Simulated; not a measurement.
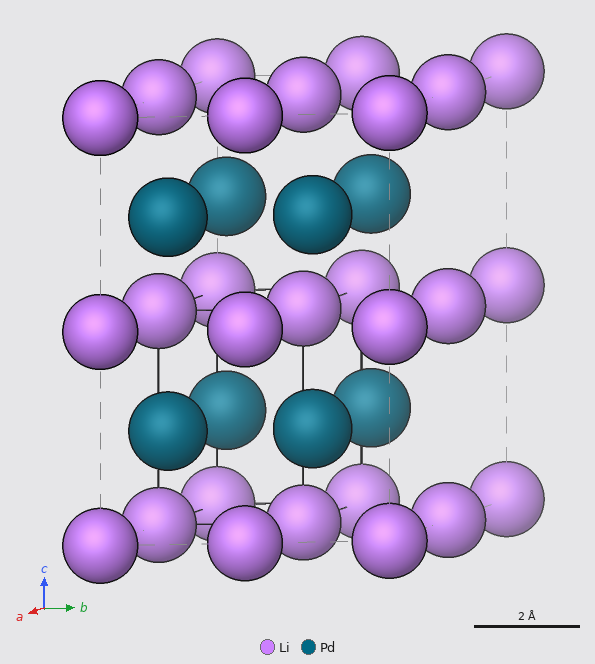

Drawn in the spheres-only manner and seen slightly off an axis. One conventional unit cell is drawn solid; the view covers 2×2×2 cells. Cell: a = 2.798 Å, b = 2.798 Å, c = 4.163 Å, α = 90.00°, β = 90.00°, γ = 120.00°.

- The stoichiometry is LiPd.
- Space group: P-6m2 (No. 187). Lattice: primitive hexagonal.
- Cell content: 1 Li, 1 Pd, that is 1 formula unit.
- About every Li there are six Li and six Pd in a distorted anticuboctahedral arrangement (about 2.8 Å to Li, 2.6 Å to Pd). Pd is coordinated by six Li and six Pd in a distorted anticuboctahedral arrangement (about 2.6 Å to Li, 2.8 Å to Pd).

The cell started as a structure listed in the Materials Project, with elements exchanged, so it need not be a known form of the compound. The picture shows the end point of a geometry optimisation with DFT PBE, scalar-relativistic, plane waves, PAW.

Cost: the PBE cell relaxation behind this (2 atoms in its input) took 38 s (wall time) on one thread (processor not recorded). The program was a development build.
